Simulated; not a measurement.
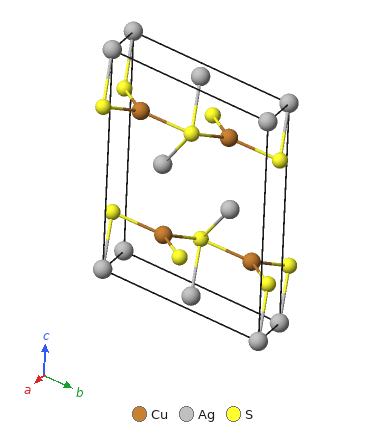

We look at a ball-and-stick model of the crystal slightly off an axis. Atoms at the boundary of the cell (the run's own, in a reduced setting) (the box) are drawn once for each face, edge or corner they touch. Some atoms of the next cells are drawn as well.

```
CELL_PARAMETERS angstrom
2.04088 -3.32705 0.00000
-6.12264 -3.32705 0.00000
2.04088 3.32705 -8.01167
ATOMIC_POSITIONS crystal
Cu 0.22650 0.65930 0.75140
Cu 0.72650 0.15930 0.75140
Cu 0.27490 0.84210 0.25140
Cu 0.77490 0.34210 0.25140
Ag 0.25750 0.25250 0.50000
Ag 0.75750 0.75250 0.50000
Ag 0.99250 0.99750 0.00000
Ag 0.49250 0.49750 0.00000
S 0.69695 0.48285 0.75160
S 0.19695 0.98285 0.75160
S 0.80465 0.01875 0.25160
S 0.30465 0.51875 0.25160
```

The calculation used DFT, PAW plane waves, r2SCAN, with plane waves up to 500 eV, k-points about 0.36 Å⁻¹ apart, Fermi-Dirac smearing of 0.1 eV, collinear spins.

Question: How are the electrons shared out in a Bader analysis?

Answer: Cu +0.45 e; Ag +0.35 e; S -0.80 e.

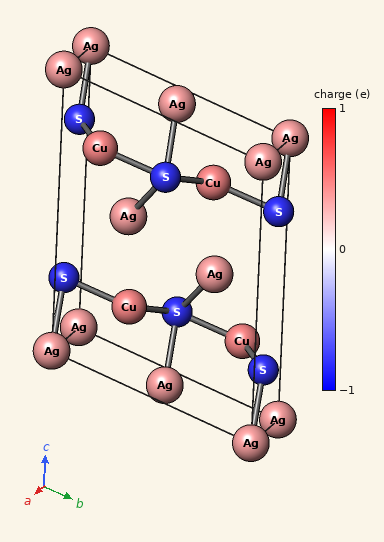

The atoms coloured by those charges.

About the cell: it is a measured structure from the Crystallography Open Database, scaled to 101.7 % of the listed volume, and it is unrelaxed. A calculation with the program used it as input.

Timing: the run behind this (12 atoms in its input) took 2 min (wall time) on 2 threads (processor not recorded). The program was a development build.
